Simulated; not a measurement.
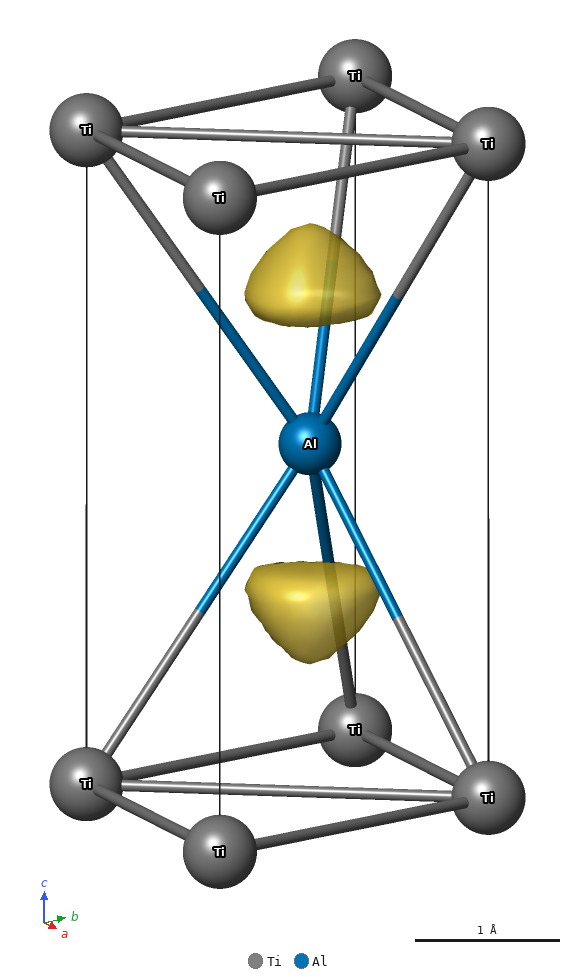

Figure. TiAl. Isosurface of the electron localisation function at 0.75 (yellow), seen slightly off an axis. Core shells and regions of very low density are left out. Sticks mark near contacts.

Space group P-6m2; a cell that goes back to a database of computed crystals (as listed there, or changed since), not necessarily the ambient phase; computed without spin polarisation.

Method: DFT PBEsol, scalar-relativistic, plane waves, PAW.

In a PAW calculation such maps are meaningful between the atoms, not at the nuclei.

```
CELL_PARAMETERS angstrom
2.84782 0.00000 0.00000
-1.42391 2.46629 0.00000
0.00000 0.00000 4.61994
ATOMIC_POSITIONS crystal
Ti 0.00000 0.00000 0.00000
Al 0.33333 0.66667 0.50000
```

Q: Describe the localisation domains.

A: The surface consists of two pockets between the atoms, centred on no nucleus (multi-centre or interstitial), counted in one cell of 2 atoms. Regions shared between cells count once. Profiles from the grid: Ti–Al (2.84 Å): the ELF is about 0.40 at the midpoint. Ti–Ti (2.85 Å): the ELF is about 0.25 at the midpoint: no shared electron pair shows on this line.

Q: Metal or insulator at this level of theory?

A: It is metallic or semimetallic at this level of theory: no gap opens.

A run of the PBEsol cell relaxation behind this (2 atoms in its input) took 41 s of wall time on 2 threads of Arm Neoverse N1, with a peak memory of 0.42 GiB. The command was `dft run input.yaml --threads 2 --pin off --max-ram 5120MiB --backend cpu --events-out ev --progress --plain --runs-dir out`. The host was shared with other jobs. The program was a development build.
